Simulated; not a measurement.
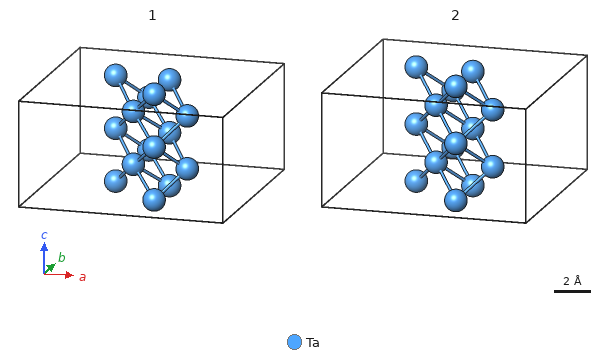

Two geometries of a wire of composition Ta, drawn at one scale. One is the start of a relaxation, the other its converged end. The picture is a ball-and-stick view of the 2 repeat of the cell, with the vacuum cut short, seen slightly off an axis.

Theory: DFT PBE, scalar-relativistic, plane waves, PAW. (plane-wave cutoff 420 eV; k-point mesh 1 × 1 × 16; occupations gaussian; smearing width 0.05 eV; no spin polarisation; cell relaxed at fixed a, b, alpha, beta, gamma; force threshold 0.02 eV/Å; at most 45 steps)

Which one is relaxed?

Structure 1 is the relaxed one. Case: wire along [0 0 1], 6 atoms a period. The energy falls by 1.858 eV per cell of the calculation in 5 accepted moves (7 points after the start). The largest force component goes from 2.7 to 0.0055 eV/Å. The line search rejected the trial step at point 3 of the run, counted from 0. The SCF was repeated once at an unchanged geometry on a basis and grid sized afresh for the cell, which shifted the energy by 1.6 meV per cell of the calculation at most. The largest moves relative to the centre of the atoms, 0.14 Å, are those of Ta atoms. Along the periodic axis the drawn cell goes c 6.638 → 6.154 Å (−7.3 %). Some distances before and after: Ta–Ta 2.874 → 2.615 Å, Ta–Ta 3.319 → 3.077 Å, Ta–Ta 3.319 → 3.171 Å, Ta–Ta 2.874 → 2.748 Å. Among the angles between lasting bonds that change: Ta–Ta–Ta 180.0° → 176.1°, Ta–Ta–Ta 109.5° → 106.4°, Ta–Ta–Ta 70.5° → 68.1°. Cost: 60 s on 4 threads of Arm Neoverse V1, on a shared host, peak memory 1.1 GiB.
